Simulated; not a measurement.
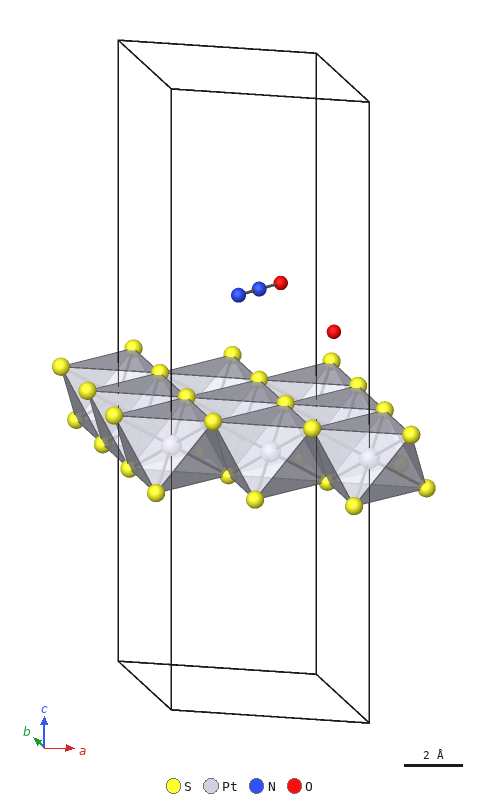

We look at a polyhedral model of the crystal from the side at a slight tilt. One simulation cell is framed, with atoms on its boundary repeated. Some neighbours outside the box are added.

Pt4S8N2O, a = 7.17 Å, b = 7.17 Å, c = 22.40 Å, α = 90.00°, β = 90.00°, γ = 120.00°.

Results below were computed with DFT PBE+D3(BJ), scalar-relativistic, plane waves, PAW; the settings were plane waves to 420 eV, a 3×3×1 k-point grid, Gaussian smearing of 0.05 eV, no spin polarisation.

What is the electronic character?

Answer. A semiconductor at this level, with a gap of 2.03 eV on the k-mesh (the true edges may lie between mesh points, so the gap can be somewhat smaller).

Starting structure: a structure based on an entry of the Crystallography Open Database, from which, or from its relaxed cell, a slab was cut and an adsorbate added. The atoms were relaxed in a fixed cell with the program, DFT PBE+D3(BJ), scalar-relativistic, plane waves, PAW, but for four held in place.

Timing: the PBE+D3(BJ) relaxation behind this (15 atoms in its input) took 5 min (wall time) on 2 threads of Intel Xeon Platinum 8488C (Sapphire Rapids), with a peak memory of 1.6 GiB. The host was shared, so the time is rough. The program was a development build.
